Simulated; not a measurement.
System: Ge, space group Cmcm (No. 63).

Starting cell:
```xyz
2
Lattice="1.4881 -2.5947 0.0000 1.4881 2.5947 0.0000 0.0000 0.0000 4.7276" Properties=species:S:1:pos:R:3 pbc="T T T"
Ge    1.4881    0.8643    1.1819
Ge    1.4881   -0.8643    3.5457
```

Computed with an electronic-structure code: plane-wave DFT, no spin polarisation; energies at scaled volumes of the given cell, shape and fractions fixed, counted from the fit's minimum, third-order Birch-Murnaghan fit. Level: r2SCAN.

- k mesh: 10×10×6
- occupations: Fermi–Dirac
- smearing width: 0.05 eV
- potentials: built-in PAW
- wave cutoff: 500 eV
- density cutoff: 2000 eV

Describe the result: the energy and pressure against volume. The volume takes the values 17.16, 17.52, 17.89, 18.25, 18.62, 18.98, 19.35 Å³/atom.

A third-order Birch–Murnaghan fit gives V0 = 18.77 Å³/atom, B0 = 71.7 GPa and B′ = 4.1. The energy is 36.00 meV/atom at volume 17.16 Å³/atom and 3.80 meV/atom at 19.35 Å³/atom; the lowest computed point is at volume 18.62 Å³/atom (0.28 meV/atom). The pressure falls from 7.72 GPa at volume 17.16 Å³/atom to −2.04 GPa at 19.35 Å³/atom, and changes sign near 18.77 Å³/atom.

```tsv
volume (Å³/atom)	energy (meV/atom)	pressure (GPa)
17.16	36.00	7.72
17.52	20.79	5.67
17.89	10.04	3.80
18.25	3.33	2.12
18.62	0.28	0.59
18.98	0.54	-0.80
19.35	3.80	-2.04
```

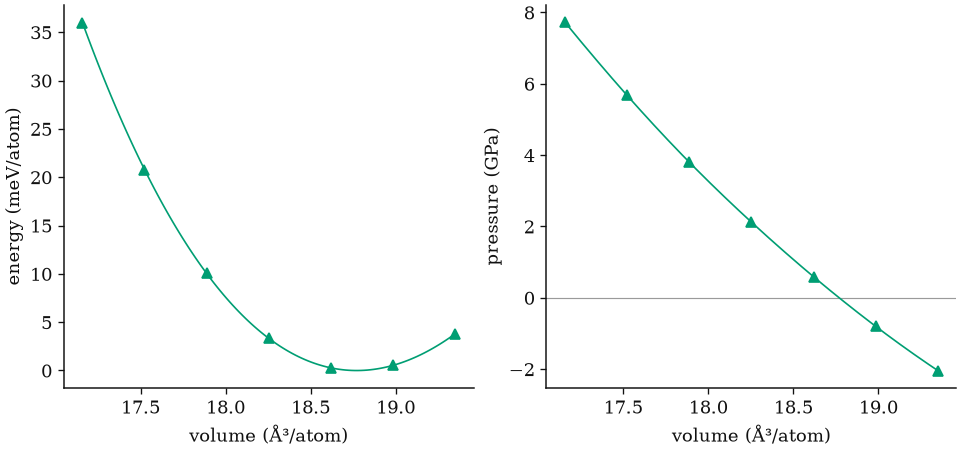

Caveats: the atomic fractions, and in a volume scan the shape, are frozen while scaling, which makes layered, chain and framework solids too stiff.

Run time: the r2SCAN equation of state behind this (2 atoms in its input) took 1.9 min on 2 threads of Intel Xeon at 2.5 GHz (Skylake/Cascade Lake). The host was shared, and the program was a development build.
